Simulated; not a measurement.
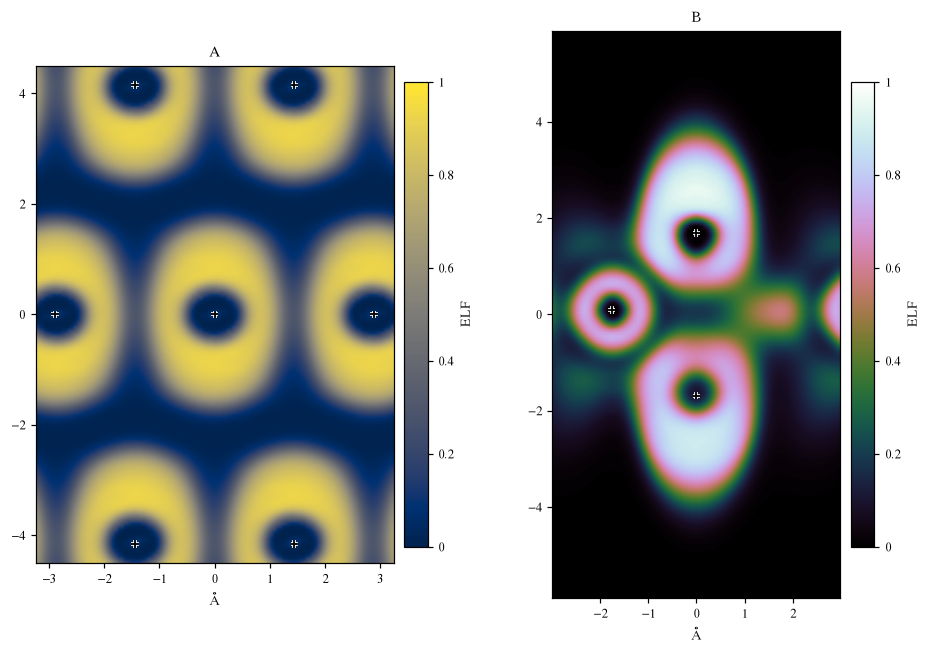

The ELF of 2 systems, each on a plane through atoms (crosses mark nuclei in the plane).

Method: DFT PBE+D3(BJ), scalar-relativistic, plane waves, PAW.

System 1: WSeS (slab), the (110) plane of the calculation cell, a cut from vacuum to vacuum. 

```
Se W S
1.0
     3.05000    0.00000    0.00000
    -1.52500    2.64138    0.00000
     0.00000    0.00000   32.51892
Se W S
1 1 1
Cartesian
  1.5250 0.8805 14.5730
  0.0000 1.7609 16.3505
  1.5250 0.8805 17.9462
```

System 2: Br, the (101̄) plane of the conventional cell. Space group I4/mmm; a cell that goes back to a database of computed crystals (as listed there, or changed since), not necessarily the ambient phase; computed without spin polarisation.

```cif
data_structure
_symmetry_space_group_name_H-M 'P 1'
_symmetry_Int_Tables_number 1
_cell_length_a 2.8907
_cell_length_b 2.8907
_cell_length_c 7.7886
_cell_angle_alpha 90.000
_cell_angle_beta 90.000
_cell_angle_gamma 90.000
_cell_volume 65.08
loop_
_atom_site_label
_atom_site_type_symbol
_atom_site_fract_x
_atom_site_fract_y
_atom_site_fract_z
_atom_site_occupancy
Br1 Br 0.00000 0.00000 0.00000 1
Br2 Br 0.50000 0.50000 0.50000 1
```

> Match each panel to its system.

Panel A is system 2, Br: the plane holds Br. Br–Br (2.89 Å): the ELF is about 0.30 at the midpoint. Panel B is system 1, WSeS: the plane holds Se, W and S. W–S (2.38 Å): the ELF peaks at about 0.85 in the valence shell of S, 0.8 Å from its nucleus, and is about 0.45 at the midpoint.

Time and hardware: of two timed runs behind this (PBE+D3(BJ) single point), the shorter took 9.6 s of wall time and the longer 20 s, on one thread of Intel Xeon 6975P-C (Granite Rapids) or Intel Xeon Platinum 8259CL (Skylake/Cascade Lake). Launch command of the longer: `dft run input.yaml --threads 1 --pin off --max-ram 3072MiB --backend cpu --events-out ev --progress --plain --runs-dir out`. The hosts were shared, so the times are rough. The program was a development build.
